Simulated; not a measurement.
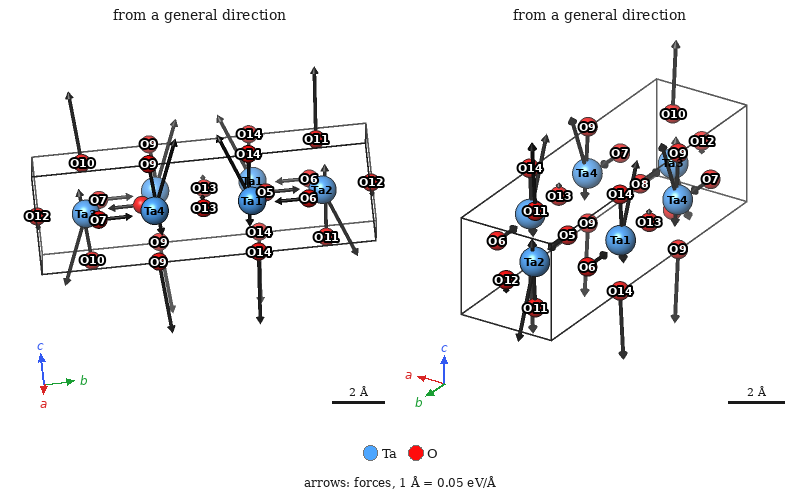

Spheres-only drawing of the structure, looking from two general directions. The parallelepiped is the simulation cell. The arrows are the computed forces on the atoms.

System: Ta2O5. Method: DFT, PBE0, plane waves, PAW; a basis cut at 420 eV, k-point mesh 4×2×4, no spin polarisation.

### Do the forces show a relaxed structure?

No. The atoms still feel forces of up to about 0.13 eV/Å, above a usual threshold of 0.01 to 0.03 eV/Å.

The cell started as a structure listed in the Materials Project. Earlier steps of the study, as a rule a relaxation of our own, may have changed the cell and positions, so they can lie some per cent off the listed ones. The program was used for an electronic-structure calculation on it.

Time and hardware: the PBE0 single point behind this (14 atoms in its input) took 57 s (wall time) on one NVIDIA H100 GPU, with 2 threads of AMD EPYC 7R13 (Zen 3). The host was shared with other jobs. The program was a development build.
